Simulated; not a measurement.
# SnF$_{4}$: a changed input and its effect

System: SnF$_{4}$ (I4/mmm, 5 atoms in the cell).
Method of run A: DFT, r2SCAN, dispersion d3bj, plane waves, PAW, no spin polarisation.

The structure derives from an entry of the Crystallography Open Database. Text and figures count atoms from 1; the logs count them from 0 in places.

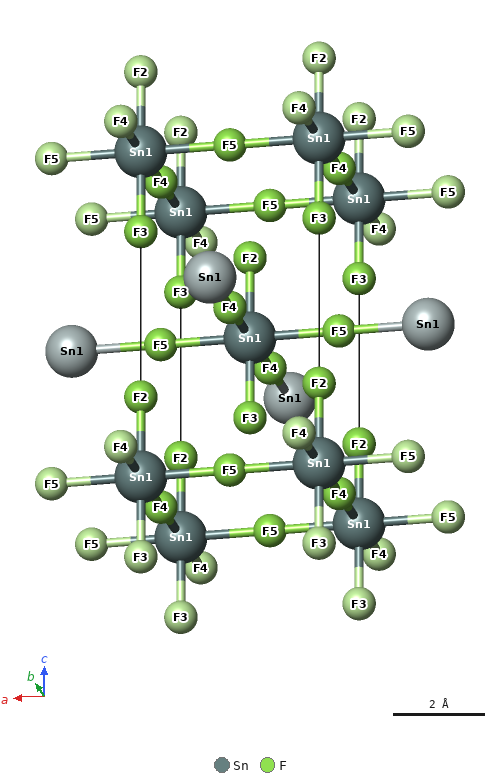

**Figure 1.** The structure as given in the input (ball-and-stick view of the cell 2 times as large as that of the calculation, set on its symmetry axes, seen at an oblique angle; neighbours outside the cell are drawn fainter; atoms are numbered from 1 in the order of the input).

### Input file, run A
```yaml
crystal:
  lattice:
    - [-2.0098995038, 2.0098995038, 3.8029700222]
    - [2.0098995038, -2.0098995038, 3.8029700222]
    - [2.0098995038, 2.0098995038, -3.8029700222]
  atoms:
    - { symbol: Sn, position: [0.0, 0.0, 0.0] }
    - { symbol: F, position: [0.2455749646, 0.2455749646, 0.0] }
    - { symbol: F, position: [0.7544250354, 0.7544250354, 0.0] }
    - { symbol: F, position: [0.5, 0.0, 0.5] }
    - { symbol: F, position: [0.0, 0.5, 0.5] }
basis:
  ecutwfc: 500
kpoints:
  mp_grid: { grid: [8, 8, 8] }
hamiltonian:
  xc: r2scan
  dispersion: d3bj
scf:
  occupations: { method: gaussian, width: 0.02 }
  mixing: { preconditioner: local_kerker }
output:
  forces: true
  eigenvalues: true
  stress: true
relax:
  adjacent_minimum: "off"
  f_tol: 0.01
  max_steps: 30
  cell: { stress_tol: 0.1, fix: [volume] }
```

Command:
```bash
dft run input.yaml --threads 1 --pin off --max-ram 2560MiB --backend cpu --events-out ev --progress --plain --runs-dir out
```

Hardware: 1 thread of Arm Neoverse V1, 24 GiB of memory available, shared host.

### Output, shortened to warnings, some set-up lines, iterations and results (run A)
```
Warning: the engine holds no damping parameters fitted to this dispersion correction and functional, so the run takes those fitted to r2scan beside the three-body term, which d3bj leaves out (hamiltonian.dispersion, under Limitations)
Basis set: ecut = 500 eV, 1573 PW (Γ), exchange–correlation on 144×144×144 points (64 copies of the dense FFT grid, shifted against one another)
Symmetry: 16 space group operations
k-points: 59 of 512
Initial density: superposition of atomic densities (neutral atoms: chi_scale 0, normalization atom), corrected by the library's trained network
[...]
SCF iter   1: F=—  HF=-9279.353729 eV  |F-HF|=—  |Δ(HF+E_count)|=         —  Δρ=1.17e-2  dr2=7.13e-2  dr2_τ=1.67e-1  ethr=1.77e-3  ⟨swp⟩=6.2  Hψ=7329  notcnv=0
SCF iter   2: F=—  HF=-9279.401005 eV  |F-HF|=—  |Δ(HF+E_count)|=   4.73e-2  Δρ=5.86e-3  dr2=1.45e-2  dr2_τ=1.40e-3  ethr=1.70e-4  ⟨swp⟩=2.9  Hψ=3376  notcnv=0  defer=59
SCF iter   3: F=—  HF=-9279.399305 eV  |F-HF|=—  |Δ(HF+E_count)|=   1.70e-3  Δρ=1.74e-3  dr2=1.89e-3  dr2_τ=1.48e-4  ethr=3.45e-5  ⟨swp⟩=2.0  Hψ=1711  notcnv=0  defer=59
SCF iter   4: F=—  HF=-9279.398855 eV  |F-HF|=—  |Δ(HF+E_count)|=   4.49e-4  Δρ=4.45e-4  dr2=7.26e-5  dr2_τ=7.95e-6  ethr=4.50e-6  ⟨swp⟩=2.2  Hψ=2294  notcnv=0  defer=59
SCF iter   5: F=—  HF=-9279.398838 eV  |F-HF|=—  |Δ(HF+E_count)|=   1.71e-5  Δρ=1.34e-4  dr2=8.81e-6  dr2_τ=7.80e-7  ethr=1.73e-7  ⟨swp⟩=2.0  Hψ=2549  notcnv=0  defer=59
[... 26 lines ...]
SCF iter   2: F=—  HF=-9279.417839 eV  |F-HF|=—  |Δ(HF+E_count)|=   2.51e-5  Δρ=5.20e-5  dr2=8.12e-8  dr2_τ=8.40e-7  ethr=7.08e-10  ⟨swp⟩=2.0  Hψ=2663  notcnv=0
SCF iter   3: F=—  HF=-9279.417841 eV  |F-HF|=—  |Δ(HF+E_count)|=   1.91e-6  Δρ=1.74e-6  dr2=7.59e-10  dr2_τ=2.79e-10  ethr=1.93e-10  ⟨swp⟩=2.0  Hψ=2773  notcnv=0
SCF iter   4: F=-9279.417841 eV  HF=-9279.417841 eV  |F-HF|=7.09e-11  |Δ(HF+E_count)|=  7.13e-10  Δρ=6.29e-7  dr2=1.57e-10  dr2_τ=2.36e-11  ethr=1.00e-12  ⟨swp⟩=5.1  Hψ=5895  …
SCF 5 converged in 4 iterations: F = -9279.417841 eV  dr2 = 1.57e-10
relax step   5: F+E_penalty+E_count = -9279.41784062 eV  Δ(F+E_penalty+E_count) = +1.407e-4 eV  max|allowed force component| = 9.108e-4 eV/Å  Δτ_max = 0.0000 Å  P = +2.206 …
basis re-selected at this cell: Δ(F+E_penalty+E_count) = +1.407e-4 eV, ΔP = -0.005 GPa vs the last step (what re-selecting the basis moved, of the pressure what is left beyond the Pulay correction that the steps carried, after the strain that the cell walked since its last selection, with what the …
SCF converged after 4 iterations
Free energy (F): -9279.417841 eV
Harris-Foulkes:  -9279.417841 eV  (|F-HF|=7.09e-11)
Internal energy: -9279.417841 eV  (E = F + TS)
E sigma→0 (E₀):  -9279.417841 eV
Fermi energy:    4.896703 eV
--- Per-component energies (eV) ---
  E_band       = -307.262095
  E_kinetic    = 1021.010253
  E_local      = -3258.907103  (includes V_loc(G=0)·N_el)
  E_nonlocal   = 262.761916
  E_hartree    = 1427.484671
  E_xc         = -685.905331
  E_vxc        = -561.634567  (∫ρ·V_xc dr)
  E_paw        = -4987.275681  (= ΣΔE_a)
  E_vpaw       = -665.435135  (= ΣTr[D̂ρ^β])
  E_aug_tail   = 0.004415  (compensation charges beyond the density's cutoff)
  E_vtau       = 39.968776  (kinetic-family band-sum trace: ∫τ·v_τ [+ j·A + Jᵃ·Aᵃ] dr)
  E_ewald      = -3058.926521
  E_disp       = -0.274215  (pairwise vdW)
  E_core_change = 0.609754  (= ΣΔE_core)
  E_smearing   = -0.000000  (= −TS)
  E_closure    = 0.000000  (closes the sum)
  Σ components = -9279.417841   (vs F -9279.417841, Δ=0.00e0)
--- Forces (eV/Å), atoms counted from 1 ---
  atom   1  Sn    -0.00000000     0.00000000    -0.00000000
  atom   2  F      0.00000000    -0.00000000     0.00091085
  atom   3  F     -0.00000000    -0.00000000    -0.00091085
  atom   4  F      0.00000000     0.00000000    -0.00000000
  atom   5  F      0.00000000     0.00000000    -0.00000000
  max |Σ_I F_I| component: 4.34e-19 eV/Å
--- Stress (GPa, compression-positive) ---
        2.188385       0.000000       0.000000
        0.000000       2.188385      -0.000000
        0.000000      -0.000000       2.240888
  P = ⅓ Tr σ = 2.2059 GPa (22.059 kbar)
--- Relaxed structure (4 steps of the walk, 4 accepted, 1 SCFs on fresh bases) ---
  F+E_penalty+E_count = -9279.41784062 eV   max|allowed force component| = 9.108e-4 eV/Å   (the final SCF, on the basis selected at the relaxed cell)
  cell:  # Å, volume = 61.4514 Å³
    - [-2.0221234792141356, 2.0221234792141356, 3.75713018939204]
    - [2.0221234792141356, -2.0221234792141356, 3.75713018939204]
[...]
```

For run B the input was changed thus:
```diff
-  dispersion: d3bj
-  mixing: { preconditioner: local_kerker }
```

What does this change do to the results?

The total energies belong to different models, so their difference says nothing on which is more stable or more accurate. The pressure goes from 2.21 to 2.91 GPa. The dispersion correction adds attraction between all atoms, which pulls the cell inwards and lowers the pressure. The number of SCF iterations is the same.

### Output, shortened to warnings, some set-up lines, iterations and results (run B)
```
Basis set: ecut = 500 eV, 1573 PW (Γ), exchange–correlation on 144×144×144 points (64 copies of the dense FFT grid, shifted against one another)
Symmetry: 16 space group operations
k-points: 59 of 512
Initial density: superposition of atomic densities (neutral atoms: chi_scale 0, normalization atom), corrected by the library's trained network
[...]
SCF iter   1: F=—  HF=-9279.079407 eV  |F-HF|=—  |Δ(HF+E_count)|=         —  Δρ=1.17e-2  dr2=7.13e-2  dr2_τ=1.67e-1  ethr=1.77e-3  ⟨swp⟩=6.2  Hψ=7329  notcnv=0
SCF iter   2: F=—  HF=-9279.126280 eV  |F-HF|=—  |Δ(HF+E_count)|=   4.69e-2  Δρ=7.16e-3  dr2=1.08e-2  dr2_τ=2.52e-3  ethr=1.70e-4  ⟨swp⟩=3.0  Hψ=3614  notcnv=0  defer=59
SCF iter   3: F=—  HF=-9279.124823 eV  |F-HF|=—  |Δ(HF+E_count)|=   1.46e-3  Δρ=2.56e-3  dr2=2.04e-3  dr2_τ=2.80e-4  ethr=2.56e-5  ⟨swp⟩=2.5  Hψ=2844  notcnv=0  defer=59
SCF iter   4: F=—  HF=-9279.124664 eV  |F-HF|=—  |Δ(HF+E_count)|=   1.59e-4  Δρ=1.30e-3  dr2=6.30e-4  dr2_τ=5.21e-5  ethr=4.85e-6  ⟨swp⟩=2.0  Hψ=2201  notcnv=0  defer=59
SCF iter   5: F=—  HF=-9279.124515 eV  |F-HF|=—  |Δ(HF+E_count)|=   1.49e-4  Δρ=2.18e-4  dr2=1.40e-5  dr2_τ=1.74e-6  ethr=1.50e-6  ⟨swp⟩=2.0  Hψ=2190  notcnv=0  defer=59
[... 26 lines ...]
SCF iter   3: F=—  HF=-9279.143633 eV  |F-HF|=—  |Δ(HF+E_count)|=   1.84e-6  Δρ=7.50e-6  dr2=2.06e-8  dr2_τ=3.43e-9  ethr=1.66e-10  ⟨swp⟩=2.0  Hψ=2773  notcnv=0
SCF iter   4: F=—  HF=-9279.143633 eV  |F-HF|=—  |Δ(HF+E_count)|=   2.55e-9  Δρ=1.63e-6  dr2=3.06e-10  dr2_τ=4.32e-10  ethr=4.90e-11  ⟨swp⟩=2.0  Hψ=2210  notcnv=0
SCF iter   5: F=-9279.143633 eV  HF=-9279.143633 eV  |F-HF|=3.64e-12  |Δ(HF+E_count)|=   1.46e-9  Δρ=6.78e-7  dr2=1.39e-10  dr2_τ=4.97e-11  ethr=1.00e-12  ⟨swp⟩=5.0  Hψ=5674  …
SCF 5 converged in 5 iterations: F = -9279.143633 eV  dr2 = 1.39e-10
relax step   5: F+E_penalty+E_count = -9279.14363261 eV  Δ(F+E_penalty+E_count) = +1.343e-4 eV  max|allowed force component| = 1.002e-3 eV/Å  Δτ_max = 0.0000 Å  P = +2.908 …
basis re-selected at this cell: Δ(F+E_penalty+E_count) = +1.343e-4 eV, ΔP = -0.005 GPa vs the last step (what re-selecting the basis moved, of the pressure what is left beyond the Pulay correction that the steps carried, after the strain that the cell walked since its last selection, with what the …
SCF converged after 5 iterations
Free energy (F): -9279.143633 eV
Harris-Foulkes:  -9279.143633 eV  (|F-HF|=3.64e-12)
Internal energy: -9279.143633 eV  (E = F + TS)
E sigma→0 (E₀):  -9279.143633 eV
Fermi energy:    4.896278 eV
--- Per-component energies (eV) ---
  E_band       = -307.257155
  E_kinetic    = 1021.007021
  E_local      = -3258.792094  (includes V_loc(G=0)·N_el)
  E_nonlocal   = 262.760788
  E_hartree    = 1427.430534
  E_xc         = -685.904717
  E_vxc        = -561.633694  (∫ρ·V_xc dr)
  E_paw        = -4987.274128  (= ΣΔE_a)
  E_vpaw       = -665.433073  (= ΣTr[D̂ρ^β])
  E_aug_tail   = 0.004415  (compensation charges beyond the density's cutoff)
  E_vtau       = 39.968727  (kinetic-family band-sum trace: ∫τ·v_τ [+ j·A + Jᵃ·Aᵃ] dr)
  E_ewald      = -3058.985206
  E_core_change = 0.609754  (= ΣΔE_core)
  E_smearing   = -0.000000  (= −TS)
  E_closure    = 0.000000  (closes the sum)
  Σ components = -9279.143633   (vs F -9279.143633, Δ=0.00e0)
--- Forces (eV/Å), atoms counted from 1 ---
  atom   1  Sn    -0.00000000     0.00000000     0.00000000
  atom   2  F      0.00000000    -0.00000000     0.00100169
  atom   3  F      0.00000000    -0.00000000    -0.00100169
  atom   4  F      0.00000000     0.00000000    -0.00000000
  atom   5  F      0.00000000     0.00000000     0.00000000
  max |Σ_I F_I| component: 5.96e-19 eV/Å
--- Stress (GPa, compression-positive) ---
        2.890436       0.000000       0.000000
        0.000000       2.890436       0.000000
       -0.000000      -0.000000       2.942320
  P = ⅓ Tr σ = 2.9077 GPa (29.077 kbar)
--- Relaxed structure (4 steps of the walk, 4 accepted, 1 SCFs on fresh bases) ---
  F+E_penalty+E_count = -9279.14363261 eV   max|allowed force component| = 1.002e-3 eV/Å   (the final SCF, on the basis selected at the relaxed cell)
  cell:  # Å, volume = 61.4514 Å³
    - [-2.022185781284069, 2.022185781284069, 3.756898684073289]
    - [2.022185781284069, -2.022185781284069, 3.756898684073289]
    - [2.022185781284069, 2.022185781284069, -3.756898684073289]
  atoms:
[...]
```

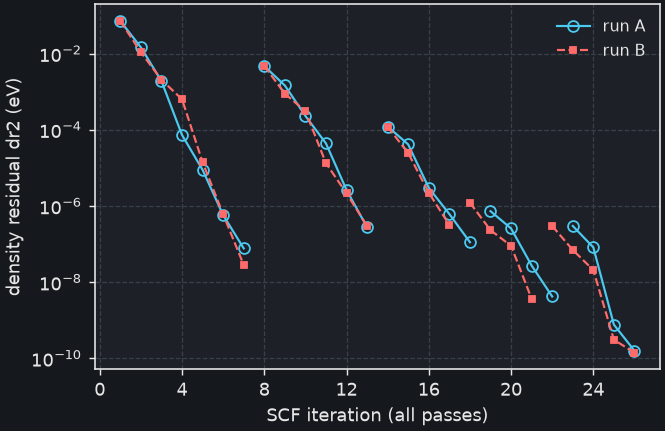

**Figure 2.** Convergence of the two runs: density residual dr2 against the SCF iteration. A break in a curve parts two SCF passes. Run A takes 26 iterations in all, and run B takes 26.

### The two runs side by side

```csv
quantity,run A,run B
outcome,converged,converged
free energy per atom (eV),−1855.8836,−1855.8287
gap on the mesh (eV),4.29,4.29
pressure (GPa),2.21,2.91
largest force (eV/Å),0.001,0.001
SCF iterations,26,26
irreducible k-points,59,59
wall time (shared host),62 s,61 s
```

For run A: Warnings: the dispersion correction has no parameters fitted for this combination and takes those fitted for r2SCAN with other terms.
